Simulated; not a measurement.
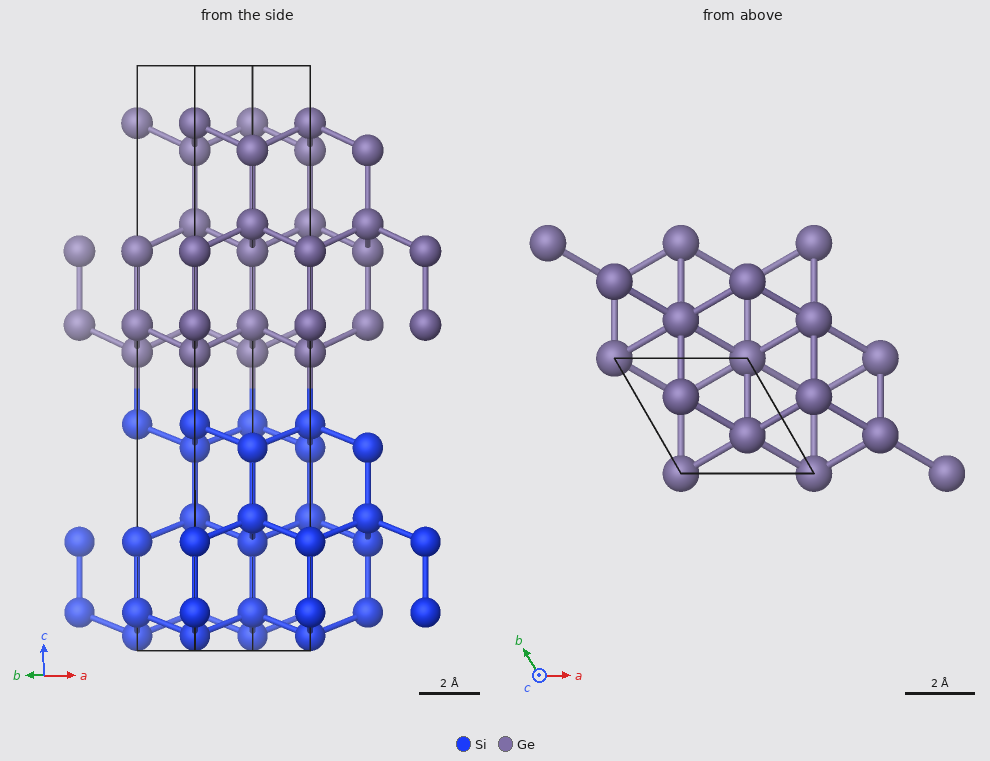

A ball-and-stick picture of a periodic stack of two materials, seen from the side and from above; the box is the simulation cell in a reduced setting, and 2×2 cells are drawn in the plane (a layer on the cell's face shows at both ends).

Question: What does the stack consist of?

Answer: Si (1 1 1) (Fd-3m, 6 atoms) and Ge (1 1 1) (Fd-3m, 6 atoms).

Question: Give the in-plane cell and the period of the stack.

Answer: The in-plane vectors are 3.87 and 3.87 Å long, those of Si, to which Ge is strained; the stack repeats after 19.6 Å.

The atoms and the stacking vector were relaxed with the program, DFT PBE, scalar-relativistic, plane waves, PAW, the in-plane cell held. The two parents, named as they started, are listed structures, not always the stable forms, and thin layers can change their stacking on relaxation.

Run time: the PBE cell relaxation behind this (12 atoms in its input) took 7.6 min on one thread of Intel Xeon at 2.5 GHz (Skylake/Cascade Lake), with a peak memory of 0.89 GiB. The host was shared, and the program was a development build.
